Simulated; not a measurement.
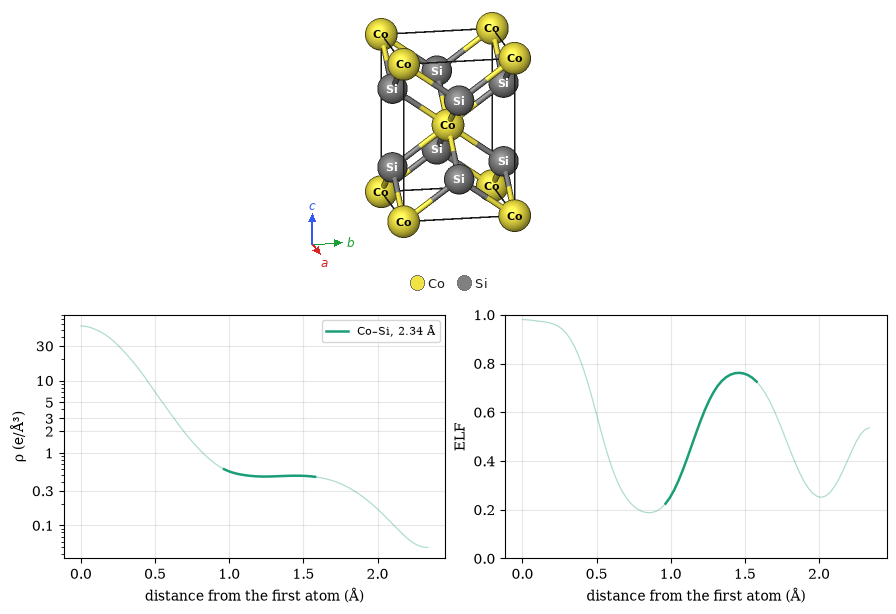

The picture shows: CoSi2. Valence pseudo-density and electron localisation function along straight lines between neighbouring atoms. Thin, pale parts lie inside the atomic spheres. The structure is drawn too.

Space group I4/mmm; changed on purpose from its base cell (zz strain of +2 %, PAW files); computed pressure about −4 GPa in this cell; the program warned that a starting moment wasn't kept; spin-polarised, but the moments vanished.

Computed with DFT, PBE, PAW with the program's default frozen-core files, scalar-relativistic.

The density is the valence pseudo-density of a PAW calculation; it isn't the true density close to the nuclei.

Input file:

```
crystal:
  lattice:
    - [0.0, 2.6825, 2.73615]
    - [2.6825, 0.0, 2.73615]
    - [2.6825, 2.6825, 0.0]
  atoms:
    - { symbol: Co, position: [0.0, 0.0, 0.0], spin: 2.0 }
    - { symbol: Si, position: [0.25, 0.25, 0.25] }
    - { symbol: Si, position: [0.75, 0.75, 0.75] }
magnetization:
  spin_polarized: true
kpoints:
  mp_grid: { grid: [11, 11, 11] }
scf:
  occupations: { method: fermi_dirac, width: 0.05 }
hamiltonian:
  xc: pbe
  pseudopotentials: { kind: paw }
output:
  forces: true
  stress: true
  eigenvalues: true
  efg: { contact_densities: true }
  write_density: true
  write_potential: true
  elf: true
  volumetric_format: npy
```

Launched as:

```sh
dft run input.yaml --threads 1 --pin off --max-ram 4096MiB --backend cpu --events-out ev --progress --plain --runs-dir out
```

Below, planes, directions and counts refer to the conventional cell (a = 3.79 Å, b = 3.79 Å, c = 5.47 Å, α = 90.00°, β = 90.00°, γ = 90.00°).

### What can be read from the curves?

Co–Si (2.34 Å): the density is about 0.48 e/Å³ at the midpoint; the ELF peaks at about 0.75 in the valence shell of Si, 0.9 Å from its nucleus, and is about 0.50 at the midpoint.

Cost: the run behind this (3 atoms in its input) took 9.9 s of wall time on one thread of Intel Xeon 6975P-C (Granite Rapids), with a peak memory of 0.53 GiB. The host was shared, so the time is rough. The program was a development build.
